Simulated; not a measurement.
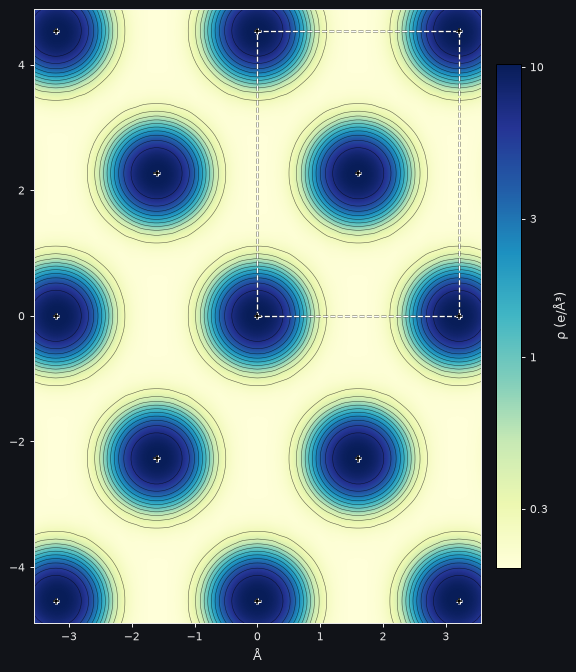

The valence electron density on a plane through atoms (crosses mark nuclei in the plane).

Computed with DFT PBEsol, scalar-relativistic, plane waves, PAW.

Candidates:
A. Ti, a = 3.21 Å, b = 3.21 Å, c = 3.21 Å, α = 90.00°, β = 90.00°, γ = 90.00°. Space group Im-3m; computed without spin polarisation.
B. ZrS, a = 5.17 Å, b = 5.17 Å, c = 5.17 Å, α = 90.00°, β = 90.00°, γ = 90.00°. Space group Fm-3m.

Question: Which candidate gave the map?

Answer: Candidate A: Ti on the (011) plane of the conventional cell, which holds Ti. Ti–Ti (2.78 Å): ρ at the midpoint is about 0.2 e/Å³.

Of two timed runs behind this, the shorter took 3.2 s of wall time and the longer 5.3 s, on 1 to 2 threads of Intel Xeon 6975P-C (Granite Rapids). The hosts were shared with other jobs. The program was a development build.
